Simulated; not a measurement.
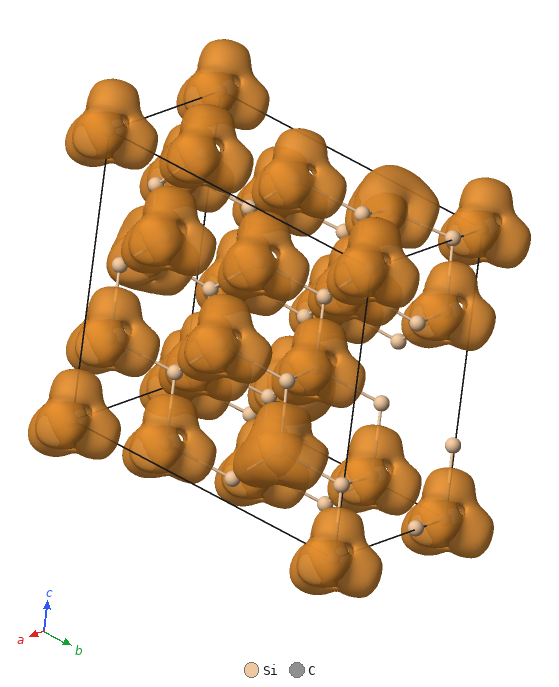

*Si15C16 (cell charge −4, with a compensating background) (cell with a defect). Isosurface of the electron localisation function at 0.7 (orange), seen slightly off an axis. Only the valence region is drawn (cores and ρ < 0.01 e/Å³ removed). Sticks mark near contacts.*

The program warned that a starting moment wasn't kept; spin-polarised, but the moments vanished.

Computed with DFT PBE, scalar-relativistic, plane waves, PAW.

```
Si C
1.0
    -4.37973   -4.37973    4.37973
     4.37973   -4.37973   -4.37973
     4.37973    4.37973    4.37973
Si C
15 16
Direct
  0.99918 0.74992 0.49297
  0.49293 0.49908 0.25005
  0.25001 0.49909 0.49297
  0.00710 0.50700 0.75630
  0.75001 0.74991 0.75004
  0.49294 0.74992 0.99921
  0.99918 0.99283 0.25005
  0.75001 0.24991 0.25004
  0.50084 0.24367 0.50087
  0.25001 0.24992 0.75005
  0.00709 0.25616 0.00712
  0.75626 0.50699 0.00712
  0.74377 0.00075 0.50088
  0.50084 0.00075 0.74379
  0.25001 0.99284 0.99921
  0.25001 0.47838 0.25005
  0.99737 0.49727 0.49684
  0.50266 0.24936 0.25004
  0.25001 0.24936 0.50269
  0.00322 0.25047 0.75061
  0.75057 0.50312 0.75060
  0.49681 0.49727 0.99740
  0.97847 0.74991 0.25004
  0.74946 0.00256 0.25005
  0.52155 0.02146 0.52158
  0.25001 0.00256 0.74949
  0.99737 0.99671 0.99740
  0.75057 0.25047 0.00325
  0.74946 0.74992 0.50269
  0.50266 0.74992 0.74949
  0.25002 0.74992 0.97851
```

**Describe the localisation domains.**

At this value the surface marks out 16 regions on C in which the atom's valence shell and bonds are merged, counted in one cell of 31 atoms. Regions shared between cells count once. Along the contacts the grid gives the following. Si–C (1.80 Å): the ELF peaks at about 0.90 between the atoms (a shared electron pair). Si–C (1.87 Å): the ELF peaks at about 0.95 between the atoms (localised, covalent bonding).

Run time: the PBE relaxation behind this (31 atoms in its input) took 45 s of wall time on 8 threads of Arm Neoverse N1, with a peak memory of 1.4 GiB. The command was `dft run input.yaml --threads 8 --pin off --max-ram 16384MiB --backend cpu --events-out ev --progress --plain --runs-dir out`. The host was shared, and the program was a development build.
